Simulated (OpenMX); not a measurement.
**PbS: 7 runs along one coordinate**

System: PbS (4 atoms in the cell).
Method: Kohn-Sham DFT of a periodic cell, LDA, OpenMX 2013 LDA set, no spin polarisation (OpenMX 3.8.5).

The 7 runs differ only in the geometry, by an even scaling of the cell at fixed fractional positions. The structure derives from a Materials Project entry.

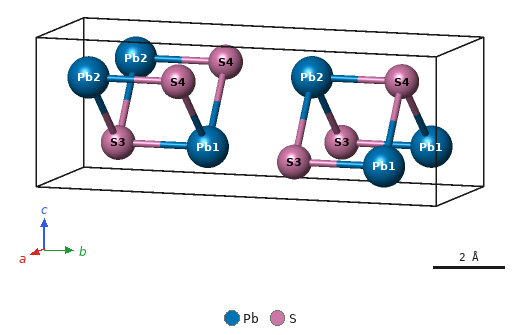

Figure 1. The structure of run 4 (ball-and-stick view of the cell 2 times as large as that of the calculation, set on its symmetry axes, seen slightly off an axis; atoms are numbered from 1 in the order of the input). An atom can appear more than once, as a periodic image.

**Input of run 4**
```
System.CurrrentDirectory             ./
System.Name                          PbS
DATA.PATH                            ./DFT_DATA13
level.of.stdout                      1
level.of.fileout                     0
Species.Number                       2
<Definition.of.Atomic.Species
  Pb  Pb8.0-s3p2d2f1         Pb_CA13
  S   S7.0-s2p2d1f1          S_CA13
Definition.of.Atomic.Species>

Atoms.Number                         4
Atoms.SpeciesAndCoordinates.Unit     FRAC
<Atoms.SpeciesAndCoordinates
    1  Pb    0.1305633500    0.8694366500    0.2500000000   7.000  7.000
    2  Pb    0.8694366500    0.1305633500    0.7500000000   7.000  7.000
    3  S     0.3547970900    0.6452029100    0.2500000000   3.000  3.000
    4  S     0.6452029100    0.3547970900    0.7500000000   3.000  3.000
Atoms.SpeciesAndCoordinates>

Atoms.UnitVectors.Unit               Ang
<Atoms.UnitVectors
     2.0799526950   -5.9912968650    0.0000000000
     2.0799526950    5.9912968650    0.0000000000
     0.0000000000    0.0000000000    4.2793209400
Atoms.UnitVectors>

scf.XcType                           LDA
scf.SpinPolarization                 off
scf.ElectronicTemperature            580.226
scf.energycutoff                     500.0
scf.maxIter                          100
scf.EigenvalueSolver                 band
scf.Kgrid                            7 7 7
scf.Mixing.Type                      rmm-diisk
scf.Init.Mixing.Weight               0.05
scf.Min.Mixing.Weight                0.001
scf.Max.Mixing.Weight                0.3
scf.Mixing.History                   25
scf.Mixing.StartPulay                8
scf.criterion                        1.0e-8
scf.stress.tensor                    on
MD.Type                              nomd
Band.dispersion                      on
Band.Nkpath                          12
<Band.kpath
    7   0.000000  0.000000  0.000000    0.280130  0.280130  0.000000  G X
    4   0.280130  0.280130  0.000000    0.000000  0.500000  0.000000  X S
    6   0.000000  0.500000  0.000000    0.000000  0.500000  0.500000  S R
    4   0.000000  0.500000  0.500000    0.280130  0.280130  0.500000  R A
    7   0.280130  0.280130  0.500000    0.000000  0.000000  0.500000  A Z
    6   0.000000  0.000000  0.500000    0.000000  0.000000  0.000000  Z G
    4   0.000000  0.000000  0.000000   -0.500000  0.500000  0.000000  G Y
    5  -0.500000  0.500000  0.000000   -0.280130  0.719870  0.000000  Y X1
    6  -0.280130  0.719870  0.000000   -0.280130  0.719870  0.500000  X1 A1
    5  -0.280130  0.719870  0.500000   -0.500000  0.500000  0.500000  A1 T
    6  -0.500000  0.500000  0.500000   -0.500000  0.500000  0.000000  T Y
    4   0.000000  0.000000  0.500000   -0.500000  0.500000  0.500000  Z T
Band.kpath>
```

Command:
```bash
openmx PbS.dat -nt 1 > PbS.std
```

Run 3 has the same physical settings and fractional positions; its lattice vectors (Å) are:
```
   2.065993   -5.951086    0.000000
   2.065993    5.951086    0.000000
   0.000000    0.000000    4.250600
```

**Results, with one run withheld**

```tsv
run	volume per atom (Å³)	free energy per atom, from the lowest run given (meV)	gap on the mesh (eV)
1	25.064	0.00	0.90
2	25.597	0.53	0.95
3	26.130	?	?
4	26.664	13.48	1.02
5	27.197	25.06	1.05
6	27.730	39.55	1.07
7	28.263	56.64	1.09
```

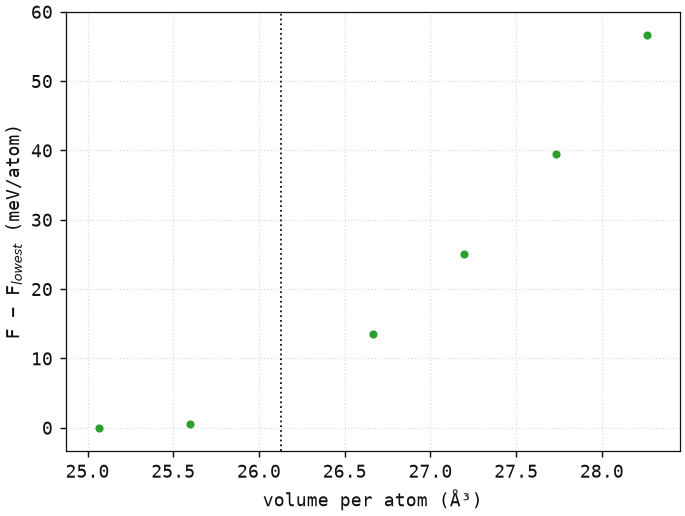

Figure 2. Free energy per atom of the runs given; the dotted line marks run 3.

Fit the runs given and predict run 3.

A cubic polynomial in V^(−2/3) (the Birch–Murnaghan form), fitted to the 6 runs given, misses them by under 0.01 meV per atom. With x = V^(−2/3) − 0.11191 Å⁻², it reads F = 14.385 − 6913.4 x + 8.0638e+05 x² + 1.5425e+06 x³ (meV per atom). At run 3 it gives 5.16 meV per atom, and the run itself gives 5.18. The fit has its minimum at 25.264 Å³ per atom, where V d²F/dV² gives 62.8 GPa. Cell shape and fractional positions are held, so this is the stiffness under even scaling; the relaxed bulk modulus wasn't computed and can be far lower in a crystal of layers, chains or molecules like this one. The gap on the mesh goes, without turning, from 0.90 eV in run 1 to 1.09 eV in run 7; run 3 has 0.98 eV. These are gaps of this functional on this mesh, which can miss the band edges; they aren't the measured gap.

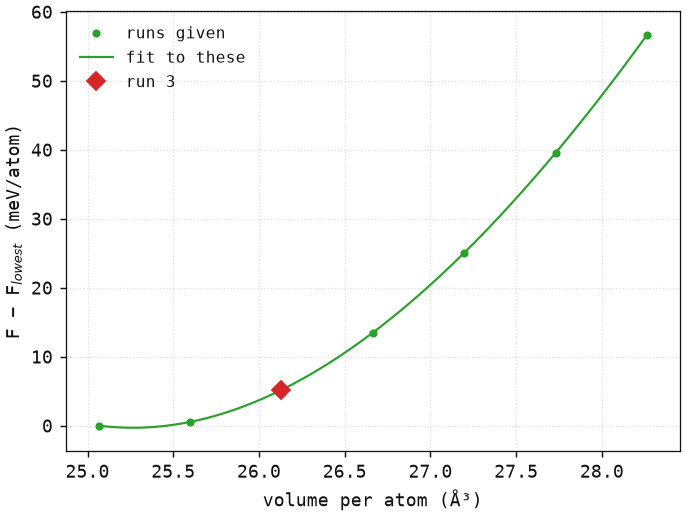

Figure 3. The fit and the withheld run.

**Some lines of the output (run 3)**
```
[...]
  Cell_Volume =    705.345231237701 (Bohr^3)
        Total energy (Hartree) at MD = 1
   kloop=0
   kloop=1
   kloop=171
```

Notes: Points of doubt noted for this run: few d functions beyond semicore. Spin–orbit coupling is left out, which matters for Pb. With a small basis of atomic orbitals these values can differ much from converged plane-wave results.

Wall-clock times with 4 atoms in the input: LDA single point (6 runs), 3.6 to 4.1 min each; LDA band structure, 4.2 min. They ran on one thread of Arm Neoverse V1. Each time covers all that its run computed. The hosts were shared with other jobs.
